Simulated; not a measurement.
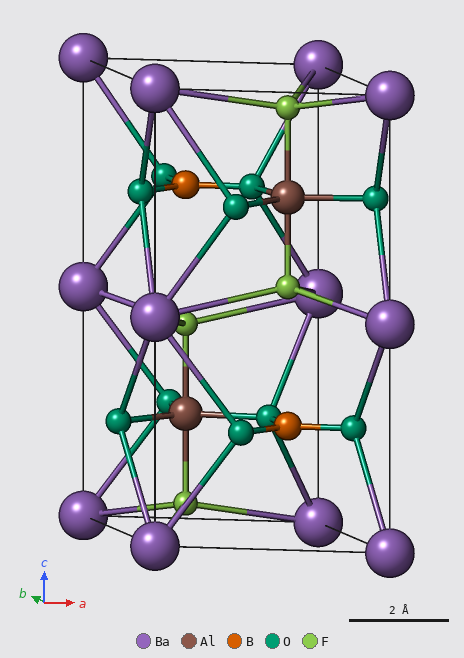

A ball-and-stick rendering, viewed slightly off an axis. One conventional unit cell is framed, with atoms on its boundary repeated.

BaAlBO₃F₂, space group P-62c (No. 190), a = 4.887 Å, b = 4.887 Å, c = 9.372 Å, α = 90.00°, β = 90.00°, γ = 120.00°. It derives from a structure listed in the Materials Project. Earlier steps of the study may have refined or changed the cell and positions. An electronic-structure calculation with the program was run on it.

This one geometry was computed with an electronic-structure code (DFT, plane waves, PAW) at five levels of theory: PBE, HSE06, PBE with spin-orbit coupling, PBE0 and r2SCAN. It was relaxed beforehand with r2SCAN.

> Which level gives the highest pressure at this volume, and what does that say about its equilibrium volume?

Highest: PBE (4.1 GPa) and PBE with spin-orbit coupling (4.1 GPa), which points to the largest equilibrium volume. Lowest, with the smallest volume: HSE06 (0.2 GPa), PBE0 (0.1 GPa) and r2SCAN (0.0 GPa). Levels within 0.5 GPa of each other can't be told apart.

> How does the band gap change with the level of theory?

PBE with spin-orbit coupling: a gap of 6.42 eV, indirect; PBE: a gap of 6.43 eV, indirect; r2SCAN: a gap of 7.20 eV, indirect; HSE06: a gap of 8.30 eV, indirect; PBE0: a gap of 9.05 eV, indirect.

> Collect the results in a table.

| level | cutoff (eV) | k-mesh of the run's cell | gap (eV) | pressure (GPa) |
| --- | --- | --- | --- | --- |
| PBE | 420 | 6×6×4 | 6.43 | 4.1 |
| HSE06 | 420 | 6×6×2 | 8.30 | 0.2 |
| PBE with spin-orbit coupling | 420 | 6×6×4 | 6.42 | 4.1 |
| PBE0 | 420 | 6×6×2 | 9.05 | 0.1 |
| r2SCAN | 500 | 6×6×4 | 7.20 | 0.0 |

Gaps are taken on the k-mesh or band path of each run.

Time and hardware: 5 timed runs behind this (inputs of 16 atoms) took 6.8 s to 3.3 min of wall time each (median 25 s), on one NVIDIA H100 GPU, with 2 threads of AMD EPYC 7R13 (Zen 3). Among them: PBE band structure, 6.8 s; r2SCAN single point, 9.1 s; HSE06 single point, 2.4 min; PBE0 single point, 3.3 min. Each time covers all that its run computed. The hosts were shared, and the program was a development build.
